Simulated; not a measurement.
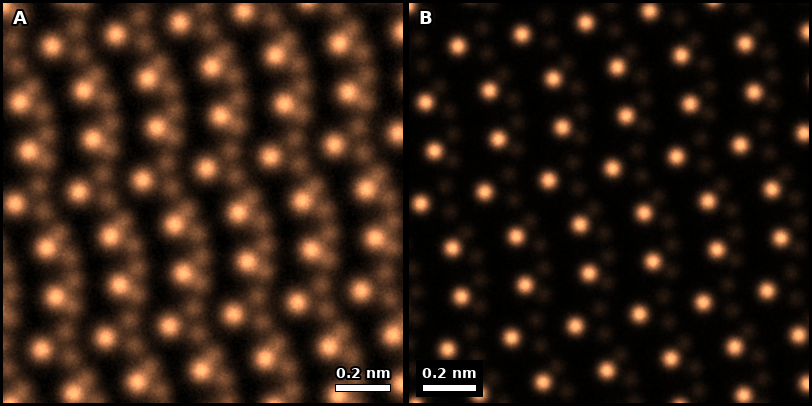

Two simulated images of the same area of GeO₂ (P3_121, No. 152) along [210], with a probe of 0.50 Å. One is incoherent Z contrast (Z^1.6 per atom), the other the projected potential of neutral atoms blurred by the probe (iDPC-like, thin sample). Brightness is counted from the darkest point of the image. Shot noise was added. Model: the end point of a relaxation with DFT PBEsol, scalar-relativistic, plane waves, PAW.

**Which panel is which, and how can one tell?**

B is the Z-contrast image and A the potential image. The columns of 1 O per repeat reach about 11 % of the brightest peak (1 Ge) in B but about 40 % in A, mainly since the potential grows much more slowly with atomic number.

A run of the PBEsol cell relaxation behind this (9 atoms in its input) took 29 s (wall time) on 2 threads of Intel Xeon 6975P-C (Granite Rapids), with a peak memory of 0.57 GiB. The host was shared, so the time is rough. The program was a development build.
